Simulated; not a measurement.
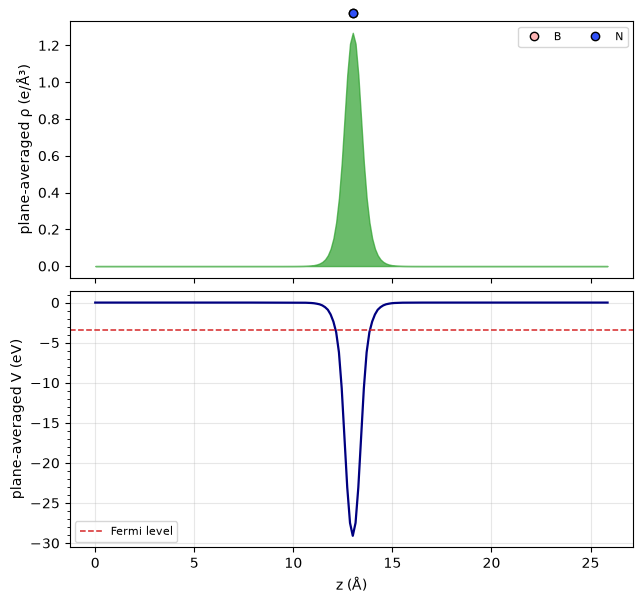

BN (slab). Plane average of the electrostatic potential (local pseudopotential plus Hartree) felt by an electron and of the valence charge density (pseudo) across the slab. Circles mark the heights of the atoms.

All numbers below come from an electronic-structure code, DFT PBE+D3(BJ), scalar-relativistic, plane waves, PAW.

In a PAW calculation such maps are meaningful between the atoms, not at the nuclei.

```
B N
1.0
     2.50877    0.00000    0.00000
    -1.25438    2.17266    0.00000
     0.00000    0.00000   26.00000
B N
1 1
Direct
  0.66667 0.33333 0.50000
  0.33333 0.66667 0.50000
```

How far above the Fermi level of the calculation is the vacuum level?

3.5 eV. The slab has a gap, so where the Fermi level lies in it, or at its edge, is a convention, and this isn't a work function in the metallic sense.

What are the slab's thickness and the vacuum gap?

The outermost nuclei are 0.0 Å apart, in 1 atomic plane; the rest of the cell's height, 26.0 Å, is vacuum.

The PBE+D3(BJ) cell relaxation behind this (2 atoms in its input) needed 18 s of wall time on one thread of Arm Neoverse V1, with a peak memory of 0.35 GiB. The host was shared, so the time is rough. The program was a development build.
